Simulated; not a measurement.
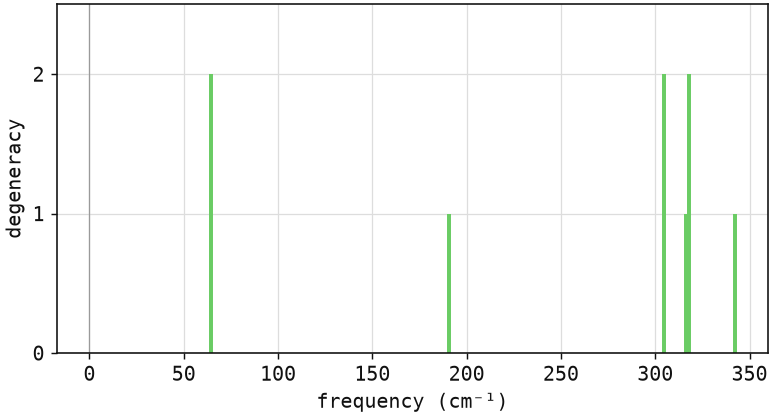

The plot gives the computed zone-centre optical phonon frequencies (the three acoustic modes are left out) for InGaP₂, space group R3m (No. 160).

Structure:
```yaml
crystal:
  lattice:
    - [2.01320, 1.16232, 6.60170]
    - [-2.01320, 1.16232, 6.60170]
    - [0.00000, -2.32464, 6.60170]
  atoms:
    - { symbol: In, position: [0.50056, 0.50056, 0.50056] }
    - { symbol: Ga, position: [0.00018, 0.00018, 0.00018] }
    - { symbol: P, position: [0.11948, 0.11948, 0.11948] }
    - { symbol: P, position: [0.62978, 0.62978, 0.62978] }
```

Calculation: harmonic phonon frequencies at the zone centre with atoms at rest in the given cell, without the long-range term of polar modes, the three translations left out, imaginary frequencies are negative; plane waves with PAW datasets, Γ-centred k mesh. Level: PBEsol, no spin polarisation.

wave cutoff 420 eV; k mesh 12×12×12; occupations fixed; volume relative to the relaxed cell 1.02; phonon method linear response.

This calculation gives: highest mode 342.5 cm⁻¹ and lowest optical mode 64.4 cm⁻¹.

Now the cell is compressed by 3.9 % in volume, to 22.26 Å³/atom. How do these quantities change?

The highest mode rises from 342.5 to 362.0 cm⁻¹ (+5.7 %) and the lowest optical mode falls from 64.4 to 60.3 cm⁻¹ (−6.4 %). The shift of the highest mode amounts to a Grüneisen parameter of 1.38.

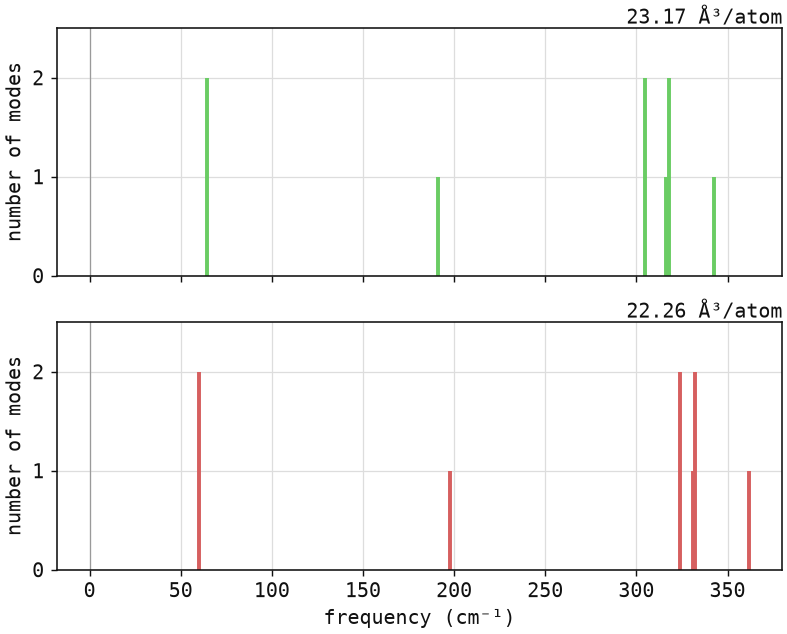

The two results together.

For 23.17 Å³/atom, limits of the calculation: a crossing between the sampled k points may be missed; response not fully shown to be converged on the k mesh.

For 22.26 Å³/atom, limits of the calculation: response not fully shown to be converged on the k mesh.

Time and hardware: two timed runs behind this (PBEsol phonon) needed 16 min of wall time each, on 2 threads of Arm Neoverse V2. Launch command: `dft run input.yaml --threads 2 --pin off --max-ram 6144MiB --backend cpu --events-out ev --progress --plain --runs-dir out`. The hosts were shared with other jobs. The program was a development build.
